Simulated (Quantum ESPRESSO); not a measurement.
## A series of single points on HfS

System: HfS (P-6m2, 2 atoms in the cell).
Method: Kohn-Sham DFT of a periodic cell, PBE, SSSP 1.3 efficiency PBE, no spin polarisation (Quantum ESPRESSO 7.5).

The 7 runs differ only in the geometry, by an even scaling of the cell at fixed fractional positions. The structure derives from a Materials Project entry.

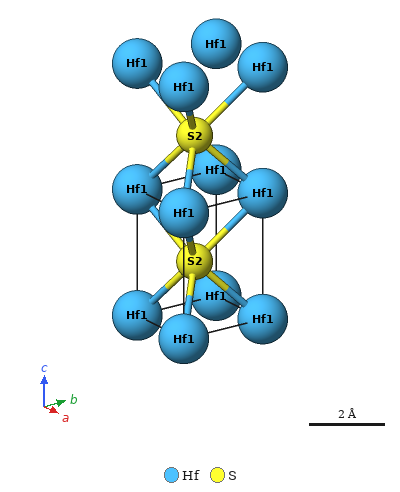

Figure 1. The structure of run 4 (ball-and-stick view of the cell of the calculation, repeated 1 × 1 × 2, seen slightly off an axis; atoms are numbered from 1 in the order of the input).

**The input of run 4**
```
&CONTROL
  calculation = 'scf'
  prefix = 'pwscf'
  outdir = './tmp'
  pseudo_dir = './pseudo'
  tprnfor = .true.
  tstress = .true.
  disk_io = 'low'
/
&SYSTEM
  ibrav = 0
  nat = 2
  ntyp = 2
  ecutwfc = 60
  ecutrho = 440
  nbnd = 15
  occupations = 'smearing'
  smearing = 'fd'
  degauss = 0.00367493
/
&ELECTRONS
  conv_thr = 4d-10
  electron_maxstep = 120
  mixing_beta = 0.5
/
ATOMIC_SPECIES
Hf   178.4900 Hf-sp.oncvpsp.upf
S     32.0600 s_pbe_v1.4.uspp.F.UPF
CELL_PARAMETERS angstrom
   3.3851959966    0.0000000000    0.0000000000
  -1.6925979983    2.9316657298    0.0000000000
   0.0000000000    0.0000000000    3.4292359600
ATOMIC_POSITIONS crystal
Hf     0.0000000000    0.0000000000    0.0000000000
S      0.6666666667    0.3333333333    0.5000000000
K_POINTS automatic
9 9 8 0 0 0
```

**File pp_density.in of run 4**
```
&INPUTPP
  prefix = 'pwscf'
  outdir = './tmp'
  filplot = 'density.dat'
  plot_num = 0
/
&PLOT
  nfile = 1
  filepp(1) = 'density.dat'
  iflag = 3
  output_format = 6
  fileout = 'density.cube'
/
```

**File pp_potential.in of run 4**
```
&INPUTPP
  prefix = 'pwscf'
  outdir = './tmp'
  filplot = 'potential.dat'
  plot_num = 11
/
&PLOT
  nfile = 1
  filepp(1) = 'potential.dat'
  iflag = 3
  output_format = 6
  fileout = 'potential.cube'
/
```

Command:
```bash
OMP_NUM_THREADS=1 pw.x -in pw.in > pw.out
OMP_NUM_THREADS=1 pp.x -in pp_density.in > pp_density.out
OMP_NUM_THREADS=1 pp.x -in pp_potential.in > pp_potential.out
```

Run 6 has the same physical settings and fractional positions; its lattice vectors (Å) are:
```
   3.429743    0.000000    0.000000
  -1.714872    2.970245    0.000000
   0.000000    0.000000    3.474363
```

**Results, with one run withheld**

| run | volume per atom (Å³) | free energy per atom, from the lowest run given (meV) | pressure (GPa) |
| --- | --- | --- | --- |
| 1 | 15.995 | 50.80 | 13.76 |
| 2 | 16.336 | 26.13 | 9.52 |
| 3 | 16.676 | 10.01 | 5.72 |
| 4 | 17.016 | 1.55 | 2.29 |
| 5 | 17.357 | 0.00 | −0.79 |
| 6 | 17.697 | ? | ? |
| 7 | 18.037 | 14.88 | −6.04 |

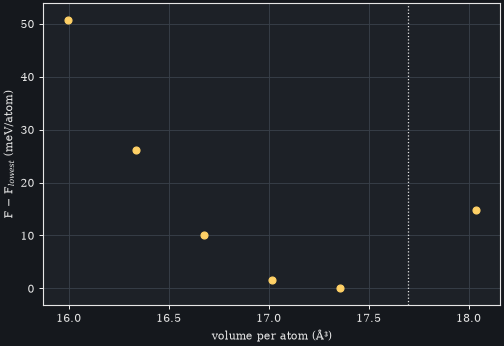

Figure 2. Free energy per atom of the runs given; the dotted line marks run 6.

Fit the runs given and predict run 6.

A cubic polynomial in V^(−2/3) (the Birch–Murnaghan form), fitted to the 6 runs given, misses them by at most 0.01 meV per atom. With x = V^(−2/3) − 0.15196 Å⁻², it reads F = 4.0448 + 3762.7 x + 8.3018e+05 x² + 7.8827e+05 x³ (meV per atom). At run 6 it gives 4.64 meV per atom, and the run itself gives 4.65. The slope of the fit gives a pressure −dF/dV of −3.55 GPa there, and the run prints −3.55 GPa. The fit has its minimum at 17.267 Å³ per atom, where V d²F/dV² gives 152 GPa. Cell shape and fractional positions are held, so this is the stiffness under even scaling; the relaxed bulk modulus wasn't computed.

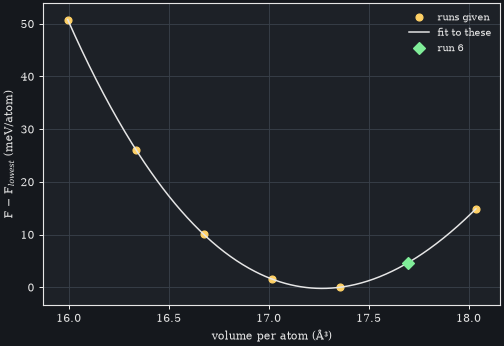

Figure 3. The fit and the withheld run.

**Some lines of the output (run 6)**
```
[...]
     number of k points=    60  Fermi-Dirac smearing, width (Ry)=  0.0037
     total energy              =    -137.13957679 Ry
     total energy              =    -137.14646855 Ry
     total energy              =    -137.14709935 Ry
     total energy              =    -137.14714772 Ry
     total energy              =    -137.14715827 Ry
     total energy              =    -137.14715887 Ry
     total energy              =    -137.14715896 Ry
     total energy              =    -137.14715897 Ry
     the Fermi energy is    14.5855 ev
!    total energy              =    -137.14715897 Ry
     The total energy is F=E-TS. E is the sum of the following terms:
     Computing stress (Cartesian axis) and pressure
          total   stress  (Ry/bohr**3)                   (kbar)     P=      -35.55
```

Notes: Spin–orbit coupling is left out, which matters for Hf.

Timing: 7 timed runs behind this (PBE single point; inputs of 2 atoms) needed 19 to 29 s of wall time each (median 21 s), on one thread of Arm Neoverse V2. The hosts were shared with other jobs, which can slow a run.
